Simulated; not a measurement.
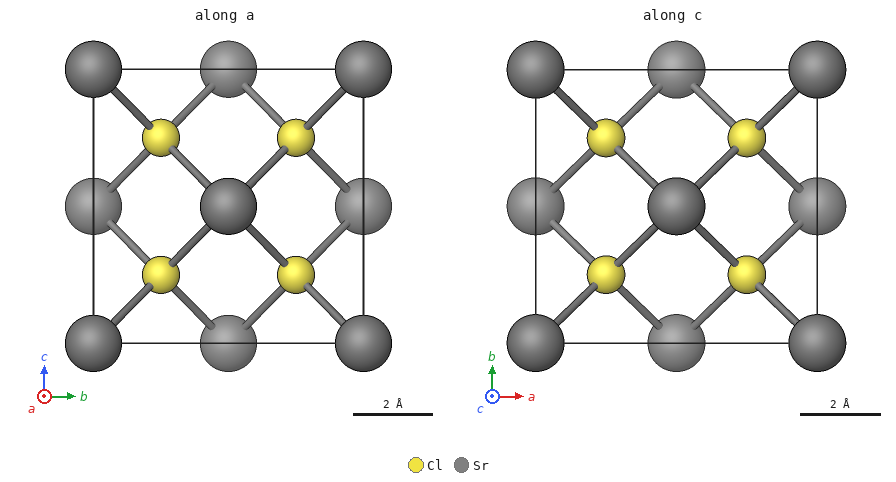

A ball-and-stick rendering, viewed along the a axis and along the c axis. The drawn cell (a repeat of the simulation cell) is drawn as a box.

SrCl$_{2}$, a = 7.08 Å, b = 6.87 Å, c = 6.97 Å, α = 90.00°, β = 90.00°, γ = 90.00°.

Theory: DFT r2SCAN, scalar-relativistic, plane waves, PAW. Numerical settings: wavefunction cutoff 500 eV, k-points about 0.26 Å⁻¹ apart, Gaussian smearing of 0.05 eV, no spin polarisation.

Q: Metal or not?

A: An insulator at this level, with a gap of 5.85 eV on the k-mesh (the true edges may lie between mesh points, so the gap can be somewhat smaller).

Q: Give the pressure and its sign.

A: The computed pressure is 0.4 GPa (compressed: it would expand). The stress isn't hydrostatic: its largest component is 1.2 GPa in size.

The initial geometry was a structure as deposited in the Crystallography Open Database. The cell was then strained or its atoms displaced on purpose. An electronic-structure calculation with the program was run on it.

Cost: the r2SCAN single point behind this (3 atoms in its input) took 13 s (wall time) on one thread of Arm Neoverse V1, with a peak memory of 0.57 GiB. The command was `dft run input.yaml --threads 1 --pin off --max-ram 2560MiB --backend cpu --events-out ev --progress --plain --runs-dir out`. The host was shared, and the program was a development build.
